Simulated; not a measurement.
**Cs$_{3}$Sb: a changed input and its effect**

System: Cs$_{3}$Sb (Fm-3m, 4 atoms in the cell).
Method of run 1: DFT, PBEsol, all-electron LAPW, scalar-relativistic; levels and slopes on a fine mesh, independent-particle optical spectra, no spin polarisation.

The structure derives from a Materials Project entry. Text and figures count atoms from 1; the logs count them from 0 in places.

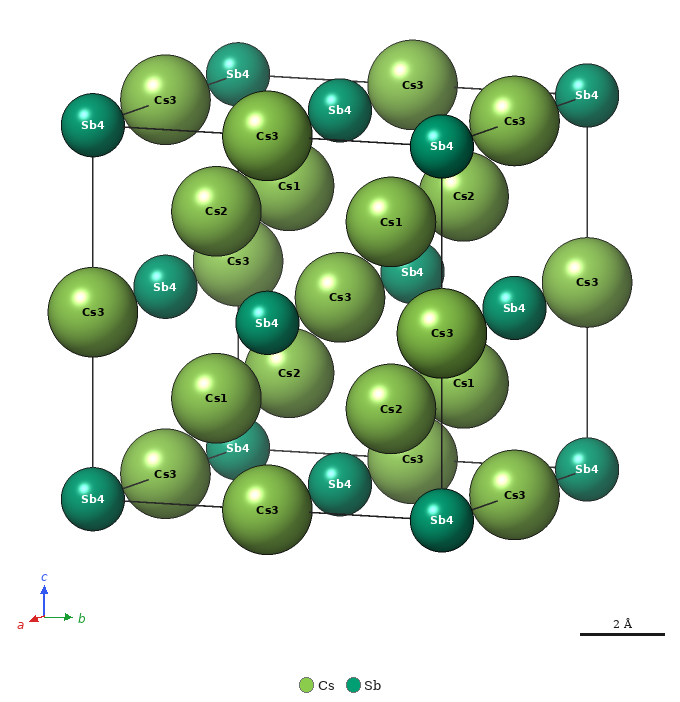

Figure 1. The structure as given in the input (spheres-only view of the cell 4 times as large as that of the calculation, set on its symmetry axes, seen slightly off an axis; atoms are numbered from 1 in the order of the input). An atom can appear more than once, as a periodic image.

## The input, run 1
```yaml
crystal:
  lattice:
    - [0.0, 4.51508748602, 4.51508748602]
    - [4.51508748602, 0.0, 4.51508748602]
    - [4.51508748602, 4.51508748602, 0.0]
  atoms:
    - { symbol: Cs, position: [0.75, 0.75, 0.75] }
    - { symbol: Cs, position: [0.25, 0.25, 0.25] }
    - { symbol: Cs, position: [0.5, 0.5, 0.5] }
    - { symbol: Sb, position: [0.0, 0.0, 0.0] }
kpoints:
  mp_grid: { grid: [4, 4, 4] }
scf:
  occupations: { method: fixed }
hamiltonian:
  xc: pbesol
  pseudopotentials: { kind: all_electron, lapw: { basis_error: 0.001 } }
output:
  forces: true
  stress: true
  eigenvalues: true
  eigenstates:
    nscf_kmesh: { grid: [6, 6, 6] }
    de_dk: true
    e_range: [-9, 10.85314216376]
  optics:
    e_range: [0, 25]
    de: 0.2
    sigma: 0.1
    bands: { spectra_wanted_up_to: 25 }
    nscf_kmesh: { grid: [6, 6, 6] }
checkpoint:
  write: ck
  write_wavefunctions: false
```

Launched with:
```bash
dft run input.yaml --threads 2 --pin off --max-ram 6144MiB --backend cpu --events-out ev --progress --plain --runs-dir out
```

Hardware: 2 threads of Arm Neoverse V1, 24 GiB of memory available, shared host.

## Output, shortened to warnings, some set-up lines, iterations and results (run 1)
```
Basis set: ecut = 96.15241026757367 eV, 411 PW (Γ), exchange–correlation at level 2
Symmetry: 48 space group operations
k-points: 8 of 64
Initial density: superposition of atomic densities (chi_scale 0.1, normalization cell, long waves kept (reshape's long-wave potential 0.00 eV rms))
[...]
SCF iter   1: F=—  HF=-811696.491449 eV  |F-HF|=—  |Δ(HF+E_count)|=         —  Δρ=1.83e-2  dr2=3.25e0  ethr=3.31e-3  ⟨swp⟩=2.0  Hψ=2887  notcnv=0
SCF iter   2: F=—  HF=-811695.268327 eV  |F-HF|=—  |Δ(HF+E_count)|=    1.22e0  Δρ=6.73e-3  dr2=4.44e-1  ethr=3.31e-3  ⟨swp⟩=2.8  Hψ=1533  notcnv=0
SCF iter   3: F=—  HF=-811695.210219 eV  |F-HF|=—  |Δ(HF+E_count)|=   5.81e-2  Δρ=4.33e-3  dr2=1.88e-1  ethr=4.53e-4  ⟨swp⟩=2.0  Hψ=1598  notcnv=0
SCF iter   4: F=—  HF=-811695.196354 eV  |F-HF|=—  |Δ(HF+E_count)|=         —  Δρ=1.02e-3  dr2=2.40e-3  ethr=2.44e-6  ⟨swp⟩=3.0  Hψ=2568  notcnv=0
SCF iter   5: F=—  HF=-811695.188207 eV  |F-HF|=—  |Δ(HF+E_count)|=   8.15e-3  Δρ=2.96e-4  dr2=2.31e-4  ethr=2.44e-6  ⟨swp⟩=3.0  Hψ=1701  notcnv=0
SCF iter   6: F=—  HF=-811695.188281 eV  |F-HF|=—  |Δ(HF+E_count)|=   7.41e-5  Δρ=1.05e-4  dr2=3.65e-5  ethr=2.36e-7  ⟨swp⟩=3.0  Hψ=1708  notcnv=0
SCF iter   7: F=—  HF=-811695.188332 eV  |F-HF|=—  |Δ(HF+E_count)|=   5.14e-5  Δρ=4.28e-5  dr2=7.11e-6  ethr=3.72e-8  ⟨swp⟩=3.0  Hψ=1693  notcnv=0
SCF iter   8: F=—  HF=-811695.188337 eV  |F-HF|=—  |Δ(HF+E_count)|=   5.12e-6  Δρ=5.80e-6  dr2=1.39e-7  ethr=7.25e-9  ⟨swp⟩=3.0  Hψ=1720  notcnv=0
SCF iter   9: F=—  HF=-811695.188337 eV  |F-HF|=—  |Δ(HF+E_count)|=   2.89e-8  Δρ=2.24e-6  dr2=2.94e-8  ethr=1.42e-10  ⟨swp⟩=3.0  Hψ=1697  notcnv=0
SCF iter  10: F=—  HF=-811695.188337 eV  |F-HF|=—  |Δ(HF+E_count)|=   1.40e-9  Δρ=6.63e-7  dr2=1.50e-9  ethr=3.00e-11  ⟨swp⟩=3.0  Hψ=1704  notcnv=0
SCF iter  11: F=—  HF=-811695.188337 eV  |F-HF|=—  |Δ(HF+E_count)|=   1.51e-9  Δρ=2.49e-7  dr2=2.69e-10  ethr=6.84e-12 (applied; sched 1.53e-12)  ⟨swp⟩=3.0  Hψ=1642  notcnv=0
SCF iter  12: F=—  HF=-811695.188337 eV  |F-HF|=—  |Δ(HF+E_count)|=   1.51e-9  Δρ=8.02e-8  dr2=3.40e-11  ethr=6.61e-12 (applied; sched 1.00e-12)  ⟨swp⟩=2.0  Hψ=1608  notcnv=0
SCF iter  13: F=-811695.188337 eV  HF=-811695.188337 eV  |F-HF|=6.98e-10  |Δ(HF+E_count)|=  2.33e-10  Δρ=2.63e-8  dr2=5.00e-12  ethr=6.61e-12 (applied; sched 1.00e-12)  …
SCF 1 converged in 13 iterations: F = -811695.188337 eV  dr2 = 5.00e-12
NSCF: frozen V_eff on 16 k-points
the basis was enlarged: its passes take 32.2 MiB over the memory plan, 2 of 2 planned eigensolver slots
NSCF: frozen V_eff on 1 k-points
NSCF: frozen V_eff on 1 k-points
NSCF: frozen V_eff on 16 k-points
SCF converged after 13 iterations
Free energy (F): -811695.188337 eV
Harris-Foulkes:  -811695.188337 eV  (|F-HF|=6.98e-10)
Internal energy: -811695.188337 eV  (E = F + TS)
E sigma→0 (E₀):  -811695.188337 eV
Fermi energy:    8.968248 eV
--- Per-component energies (eV) ---
  E_band       = -5492.332735
  E_kinetic    = 861206.226174
  E_xc         = -20033.252416
  E_electrostatic = -1652868.162095  (all electrons and nuclei)
  E_smearing   = -0.000000  (= −TS)
  E_closure    = 0.000000  (closes the sum)
  E_atoms      = -811686.309087  (free atoms, spherical and without spin; not in F)
  Σ components = -811695.188337   (vs F -811695.188337, Δ=0.00e0)
  Basis errors (estimates in eV, not in F): energy 3.3e-4 per atom: plane waves 2.9e-4 (1.5e-4 summed), levels above the bands 0.0e0, relativity 1.8e-9, radial functions 4.5e-5, core shells 3.4e-7; eigenvalues (radial functions only) 9.2e-7; not estimated: angular momenta, meshes, grids; target …
--- Forces (eV/Å), atoms counted from 1 ---
  atom   1  Cs     0.00000000     0.00000000     0.00000000
  atom   2  Cs    -0.00000000    -0.00000000     0.00000000
  atom   3  Cs    -0.00000000     0.00000000     0.00000000
  atom   4  Sb    -0.00000000     0.00000000    -0.00000000
  max |Σ_I F_I| component: 2.31e-17 eV/Å
--- Stress (GPa, compression-positive) ---
       -0.003923       0.000000      -0.000000
        0.000000      -0.003923       0.000000
       -0.000000       0.000000      -0.003923
  P = ⅓ Tr σ = -0.0039 GPa (-0.039 kbar)
--- Fermi surface from the table of eigenstates not read: on its mesh, or on one of the eight of every second point, the electrons fill whole bands (an insulator's do; a metal wants a denser output.eigenstates.nscf_kmesh) ---
```

For run 2 the input was changed thus:
```diff
-  mp_grid: { grid: [4, 4, 4] }
+  mp_grid: { grid: [4, 4, 4], shift: [0.5, 0.5, 0.5] }
+  mixing: { algorithm: anderson, beta: 0.05 }
+  n_extra_bands: 1
```

Predict how the results change.

The free energy of run 2 is 0.8 meV per atom lower, which comes mainly from the change of mesh; a solver setting shouldn't move a converged energy. The gap on the mesh goes from 0.85 to 1.34 eV. The irreducible k-points go from 8 to 10. On the same kind of shared host run 2 took about 2 times as long.

## Output, shortened to warnings, some set-up lines, iterations and results (run 2)
```
Warning: crystal.symmetry: narrowed to the stabiliser of the k-point mesh — unitary ops 48 → 12; excluded 36 operations that carry a point of the 4×4×4 mesh (shift [0.5, 0.5, 0.5]) off the mesh (the run samples exactly the mesh kpoints.mp_grid names, as under crystal.symmetry.detect: false, and its converged state has the mesh's symmetry, not the crystal's; ε∞, the Born charges and the force …
Basis set: ecut = 96.15241026757367 eV, 411 PW (Γ), exchange–correlation at level 2
Symmetry: 12 space group operations
k-points: 10 of 64
Initial density: superposition of atomic densities (chi_scale 0.1, normalization cell, long waves kept (reshape's long-wave potential 0.00 eV rms))
[...]
SCF iter   1: F=—  HF=-811696.491822 eV  |F-HF|=—  |Δ(HF+E_count)|=         —  Δρ=1.83e-2  dr2=3.24e0  ethr=3.31e-3  ⟨swp⟩=2.2  Hψ=3118  notcnv=0
SCF iter   2: F=—  HF=-811696.312054 eV  |F-HF|=—  |Δ(HF+E_count)|=   1.80e-1  Δρ=1.73e-2  dr2=2.91e0  ethr=3.31e-3  ⟨swp⟩=2.0  Hψ=1580  notcnv=0  κ⁻¹=1.0e0(r=1)
SCF iter   3: F=—  HF=-811695.220580 eV  |F-HF|=—  |Δ(HF+E_count)|=    1.09e0  Δρ=5.32e-3  dr2=2.56e-1  ethr=2.61e-4  ⟨swp⟩=2.0  Hψ=2545  notcnv=0  κ⁻¹=3.2e-6(r=2)
SCF iter   4: F=—  HF=-811695.485712 eV  |F-HF|=—  |Δ(HF+E_count)|=   2.65e-1  Δρ=9.70e-3  dr2=9.45e-1  ethr=2.61e-4  ⟨swp⟩=3.0  Hψ=1659  notcnv=0  κ⁻¹=1.8e-6(r=3)
SCF iter   5: F=—  HF=-811695.411844 eV  |F-HF|=—  |Δ(HF+E_count)|=   7.39e-2  Δρ=8.47e-3  dr2=7.25e-1  ethr=2.61e-4  ⟨swp⟩=2.0  Hψ=1420  notcnv=0  κ⁻¹=1.4e-7(r=4)
[... 25 lines ...]
SCF iter  31: F=—  HF=-811695.191602 eV  |F-HF|=—  |Δ(HF+E_count)|=  1.16e-10  Δρ=1.53e-7  dr2=5.58e-11  ethr=5.59e-12 (applied; sched 1.00e-12)  ⟨swp⟩=2.0  Hψ=1700  notcnv=0 …
SCF iter  32: F=—  HF=-811695.191602 eV  |F-HF|=—  |Δ(HF+E_count)|=    0.00e0  Δρ=1.31e-7  dr2=3.42e-11  ethr=5.59e-12 (applied; sched 1.00e-12)  ⟨swp⟩=2.0  Hψ=1700  notcnv=0 …
SCF iter  33: F=—  HF=-811695.191602 eV  |F-HF|=—  |Δ(HF+E_count)|=  4.66e-10  Δρ=1.21e-7  dr2=3.06e-11  ethr=5.59e-12 (applied; sched 1.00e-12)  ⟨swp⟩=2.0  Hψ=1700  notcnv=0 …
SCF iter  34: F=-811695.191602 eV  HF=-811695.191602 eV  |F-HF|=5.82e-10  |Δ(HF+E_count)|=  6.98e-10  Δρ=3.61e-8  dr2=6.09e-12  ethr=5.59e-12 (applied; sched 1.00e-12)  …
SCF 1 converged in 34 iterations: F = -811695.191602 eV  dr2 = 6.09e-12
NSCF: frozen V_eff on 32 k-points
the basis was enlarged: its passes take 42.5 MiB over the memory plan, 2 of 2 planned eigensolver slots
NSCF: frozen V_eff on 1 k-points
NSCF: frozen V_eff on 1 k-points
NSCF: frozen V_eff on 32 k-points
SCF converged after 34 iterations
Stability not checked: this state was not tested for a lower state beside it, because the mixer in use, unlike msr1, does not test its closes by its own steps (another_mixer; see scf.mixing.algorithm and scf.lower_state_search)
Free energy (F): -811695.191602 eV
Harris-Foulkes:  -811695.191602 eV  (|F-HF|=5.82e-10)
Internal energy: -811695.191602 eV  (E = F + TS)
E sigma→0 (E₀):  -811695.191602 eV
Fermi energy:    8.875402 eV
--- Per-component energies (eV) ---
  E_band       = -5492.394349
  E_kinetic    = 861206.224170
  E_xc         = -20033.244721
  E_electrostatic = -1652868.171051  (all electrons and nuclei)
  E_smearing   = -0.000000  (= −TS)
  E_closure    = 0.000000  (closes the sum)
  E_atoms      = -811686.309087  (free atoms, spherical and without spin; not in F)
  Σ components = -811695.191602   (vs F -811695.191602, Δ=0.00e0)
  Basis errors (estimates in eV, not in F): energy 3.3e-4 per atom: plane waves 2.9e-4 (1.5e-4 summed), levels above the bands 0.0e0, relativity 1.9e-9, radial functions 4.5e-5, core shells 3.4e-7; eigenvalues (radial functions only) 5.0e-7; not estimated: angular momenta, meshes, grids; target …
--- Forces (eV/Å), atoms counted from 1 ---
  atom   1  Cs     0.00072688     0.00072688     0.00072688
  atom   2  Cs    -0.00072688    -0.00072688    -0.00072688
  atom   3  Cs    -0.00000000    -0.00000000    -0.00000000
  atom   4  Sb    -0.00000000    -0.00000000    -0.00000000
  max |Σ_I F_I| component: 4.66e-18 eV/Å
--- Stress (GPa, compression-positive) ---
       -0.006533      -0.002515      -0.002515
       -0.002515      -0.006533      -0.002515
       -0.002515      -0.002515      -0.006533
  P = ⅓ Tr σ = -0.0065 GPa (-0.065 kbar)
--- Fermi surface from the table of eigenstates not read: on its mesh, or on one of the eight of every second point, the electrons fill whole bands (an insulator's do; a metal wants a denser output.eigenstates.nscf_kmesh) ---
```

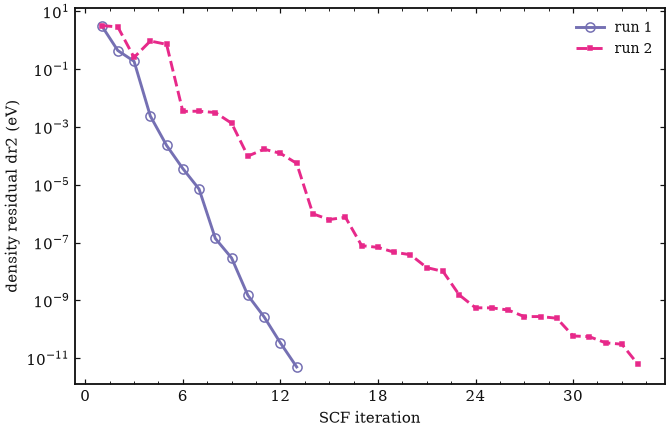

Figure 2. Convergence of the two runs: density residual dr2 against the SCF iteration. Run 1 takes 13 iterations in all, and run 2 takes 34.

## The two runs side by side

| quantity | run 1 | run 2 |
| --- | --- | --- |
| outcome | converged | converged |
| free energy per atom (eV) | −202923.7971 | −202923.7979 |
| gap on the mesh (eV) | 0.85 | 1.34 |
| pressure (GPa) | 0.00 | −0.01 |
| largest force (eV/Å) | 0.000 | 0.001 |
| irreducible k-points | 8 | 10 |
| plane waves at Γ | 411 | 411 |
| wall time (shared host) | 57 s | 1.9 min |

For run 2: Warnings: the k-point mesh lowers the symmetry that the run can use.
